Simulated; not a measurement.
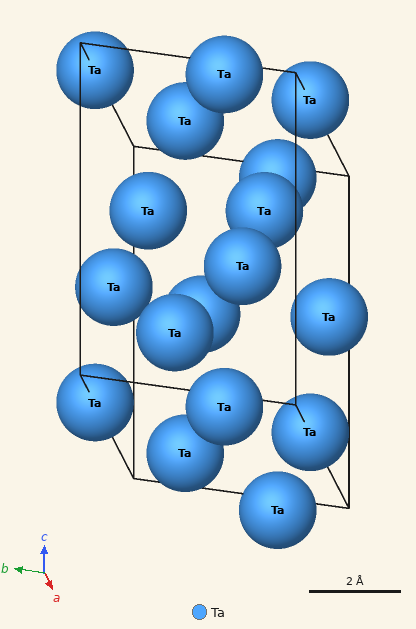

Drawn in the spheres-only manner and seen from a general direction. The simulation cell is outlined; an atom on or near a face, edge or corner is repeated at each equivalent position.

Input used:
```yaml
crystal:
  lattice:
    - [4.9704539729, 0.0, 0.0]
    - [-2.4852269865, 4.3045394089, 0.0]
    - [0.0, 0.0, 8.3683699696]
  atoms:
    - { symbol: Ta, position: [0.0209745478, 0.3361951959, -0.0290969868] }
    - { symbol: Ta, position: [0.3377789146, 0.0153544346, 0.0213004727] }
    - { symbol: Ta, position: [0.689106152, 0.6834860389, 0.0077965141] }
    - { symbol: Ta, position: [1.0209745478, 0.6898528467, 0.5290969868] }
    - { symbol: Ta, position: [0.6914365654, 0.0153544346, 0.4786995273] }
    - { symbol: Ta, position: [0.3354485012, 0.3298283881, 0.4922034859] }
    - { symbol: Ta, position: [0.6188070523, 0.298297664, 0.75] }
    - { symbol: Ta, position: [0.2854737189, 0.6316309973, 0.25] }
basis:
  ecutwfc: 420
kpoints:
  mp_grid: { grid: [12, 12, 6] }
hamiltonian:
  xc: pbesol
scf:
  occupations: { method: gaussian, width: 0.15 }
output:
  forces: true
  stress: true
  eigenvalues: true
  write_density: true
  write_potential: true
  elf: true
  volumetric_format: npy
```
Run as:
```sh
dft run input.yaml --threads 2 --pin off --max-ram 5120MiB --backend cpu --events-out ev --progress --plain --runs-dir out
```

All computed values are from the program, DFT PBEsol, scalar-relativistic, plane waves, PAW. Settings: 420 eV cutoff, a 12×12×6 k-point grid, Gaussian smearing of 0.15 eV, no spin polarisation.

Question: Predict the gap.

Answer: No gap: in this calculation bands cross the Fermi level.

Question: How far is the cell from zero pressure?

Answer: The computed pressure is -2.3 GPa (stretched: it would shrink). The stress isn't hydrostatic: its largest component is 2.8 GPa in size.

The initial geometry was a structure listed in the Materials Project. The cell was then strained or its atoms displaced on purpose. It was run through an electronic-structure code as a DFT input.

At this level of theory the run's own cell isn't at rest (force components up to 0.8 eV/Å), so its distances can differ from those at equilibrium, the more so the softer the solid.

Time and hardware: the PBEsol single point behind this (8 atoms in its input) took 2.2 min of wall time on 2 threads of Intel Xeon 6975P-C (Granite Rapids), with a peak memory of 2.9 GiB. The host was shared with other jobs. The program was a development build.
